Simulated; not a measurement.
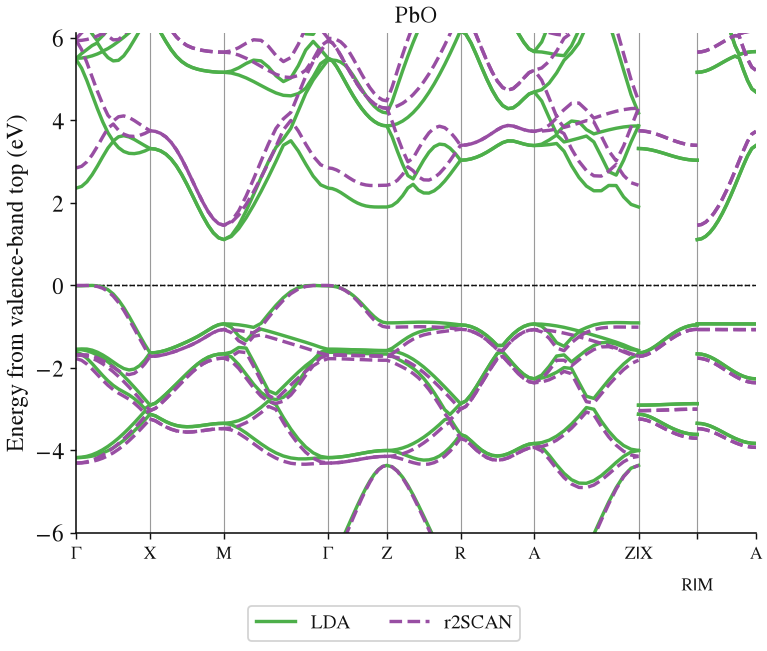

Band structures of PbO, space group P4/nmm, 4 atoms in the cell (a = 3.990 Å, c = 5.010 Å (tetragonal axes)), by two methods on the same cell. Each is counted from its own valence-band top.

What changes from one method to the other?

Answer. LDA gives a gap of 1.11 eV along the path and r2SCAN gives a gap of 1.46 eV along the path. Over the top 3 filled bands the two differ by 0.11 eV on average.

Settings. LDA: built-in PAW, no spin polarisation, no spin-orbit coupling, 7×7×6 k mesh, 420 eV cutoff, Fermi-Dirac smearing of 0.05 eV. r2SCAN: built-in PAW, no spin polarisation, no spin-orbit coupling, 7×7×6 k mesh, 500 eV cutoff, Fermi-Dirac smearing of 0.05 eV.

The cell is at −0 GPa in r2SCAN and −4 GPa in LDA. Spin-orbit coupling is left out, which matters for Pb. The PAW data sets were made with another functional.

Time and hardware: of two timed runs behind this (inputs of 4 atoms), the shorter took 8 s of wall time and the longer 15 s, on 2 threads of Arm Neoverse N1 or Intel Xeon Platinum 8488C (Sapphire Rapids). The hosts were shared with other jobs. The program was a development build.
